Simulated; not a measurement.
Structure data:

```yaml
crystal:
  lattice:
    - [2.98822, 0.00000, 0.00000]
    - [-1.49411, 2.58788, 0.00000]
    - [0.00000, 0.00000, 17.15301]
  atoms:
    - { symbol: Al, position: [0.66667, 0.33333, 0.52631] }
    - { symbol: Al, position: [0.33333, 0.66667, 0.36001] }
    - { symbol: O, position: [0.66667, 0.33333, 0.36147] }
    - { symbol: O, position: [0.00000, 0.00000, 0.58211] }
    - { symbol: O, position: [0.33333, 0.66667, 0.47310] }
    - { symbol: Al, position: [0.33333, 0.66667, 0.85965] }
    - { symbol: Al, position: [0.00000, 0.00000, 0.69334] }
    - { symbol: O, position: [0.33333, 0.66667, 0.69481] }
    - { symbol: O, position: [0.66667, 0.33333, 0.91545] }
    - { symbol: O, position: [0.00000, 0.00000, 0.80643] }
    - { symbol: Al, position: [0.00000, 0.00000, 0.19298] }
    - { symbol: Al, position: [0.66667, 0.33333, 0.02668] }
    - { symbol: O, position: [0.00000, 0.00000, 0.02814] }
    - { symbol: O, position: [0.33333, 0.66667, 0.24878] }
    - { symbol: O, position: [0.66667, 0.33333, 0.13977] }
```

Give a crystallographic description of this input.

Answer. This is Al2O3. The structure has R3m (No. 160) symmetry and a rhombohedral (trigonal R) lattice. With Z = 3, the cell contains 6 Al, 9 O. Al takes two kinds of site: 3a with six O in a distorted octahedral arrangement at 1.95 to 1.97 Å; 3a with five O in a distorted trigonal bipyramidal arrangement at 1.73 to 1.94 Å. O takes three kinds of site: 3a with three Al in a trigonal planar arrangement at 1.73 Å; 3a with four Al in a distorted tetrahedral arrangement at 1.91 to 1.97 Å; 3a with four Al in a distorted tetrahedral arrangement at 1.94 to 1.95 Å. The bonds build a three-dimensional framework.

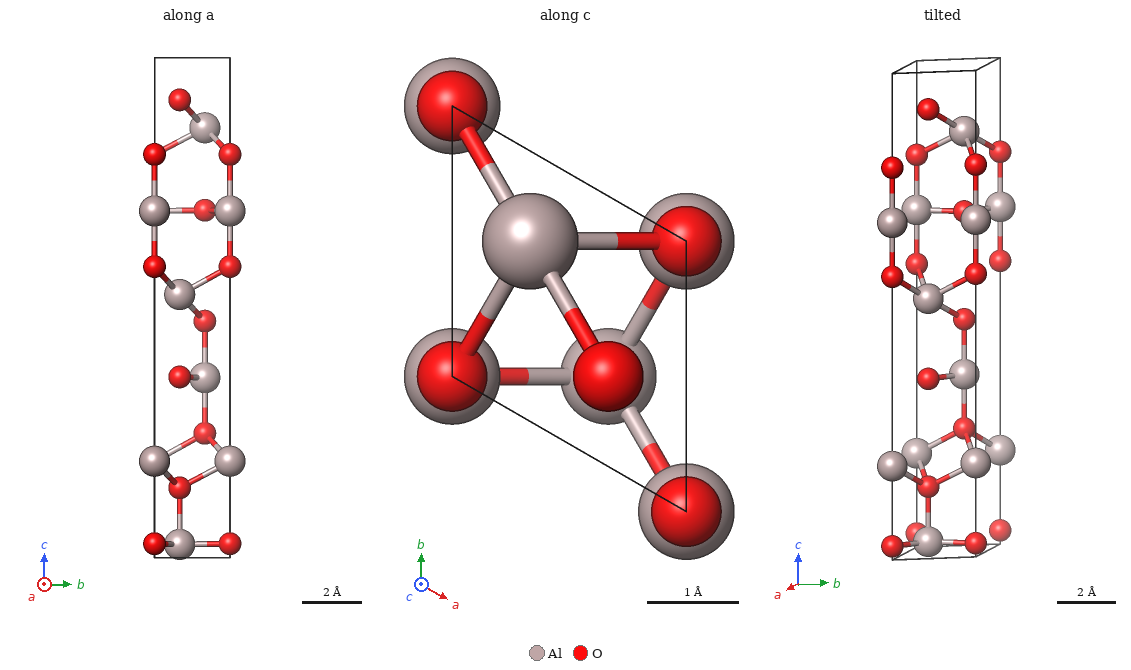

View along the a axis, along the c axis and slightly off an axis, drawn as a ball-and-stick model. One conventional unit cell is framed, with atoms on its boundary repeated.

The model was built from a structure listed in the Materials Project. It is drawn as it came out of a relaxation with the program, DFT LDA, scalar-relativistic, plane waves, PAW.

Run time: the LDA cell relaxation behind this (10 atoms in its input) took 9 min of wall time on 2 threads of virtual AMD Turin (Zen 5), with a peak memory of 1.5 GiB. Command: `dft run input.yaml --threads 2 --pin off --max-ram 5120MiB --backend cpu --events-out ev --progress --plain --runs-dir out`. The host was shared with other jobs. The program was a development build.
